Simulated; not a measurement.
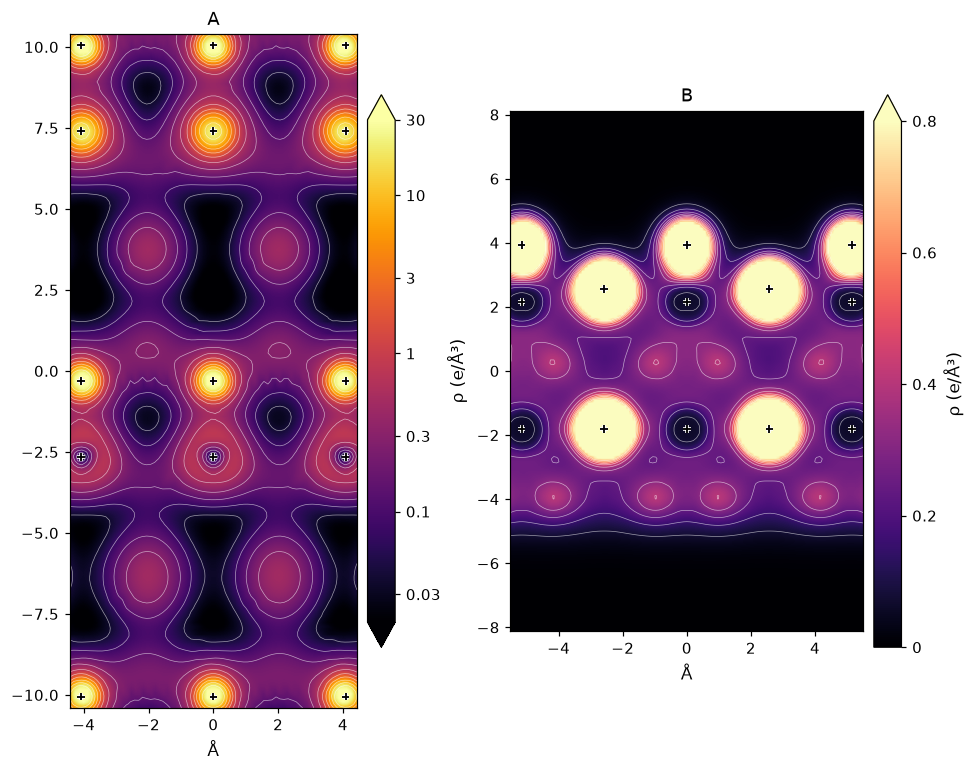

The valence electron density of 2 systems, each on a plane through atoms (crosses mark nuclei in the plane).

The calculation used DFT PBEsol, scalar-relativistic, plane waves, PAW.

System 1: Al4Ru4N (slab), the (110) plane of the calculation cell, a cut from vacuum to vacuum. Relaxed with some atoms or directions held in place (force components of up to 0.5 eV/Å remain); computed without spin polarisation.

System 2: Ga2SbP, the (010) plane of the conventional cell. Space group R3m.

```
Ga Sb P
1.0
     4.08303    0.00000    0.00000
    -2.04152    3.53601    0.00000
     0.00000    0.00000   20.09744
Ga Sb P
6 3 3
Direct
  0.00000 0.00000 0.00717
  0.66667 0.33333 0.34050
  0.33333 0.66667 0.67384
  0.33333 0.66667 0.15871
  0.00000 0.00000 0.49204
  0.66667 0.33333 0.82537
  0.66667 0.33333 0.20903
  0.33333 0.66667 0.54236
  0.00000 0.00000 0.87569
  0.33333 0.66667 0.04176
  0.00000 0.00000 0.37510
  0.66667 0.33333 0.70843
```

**Match each panel to its system.**

Panel A is system 2, Ga2SbP: the plane holds Ga, Sb and P. Ga–P (2.35 Å): ρ is about 0.55 e/Å³ halfway. Panel B is system 1, Al4Ru4N: the plane holds Al, Ru and N. Al–N (1.78 Å): ρ is about 0.82 e/Å³ halfway.

Wall times: PBEsol cell relaxation (4 atoms), 1.9 min on 2 threads of Arm Neoverse V2; PBEsol relaxation (9 atoms), 2.5 min on 2 threads of Intel Xeon Platinum 8259CL (Skylake/Cascade Lake). Each time covers all that its run computed. The hosts were shared with other jobs. The program was a development build.
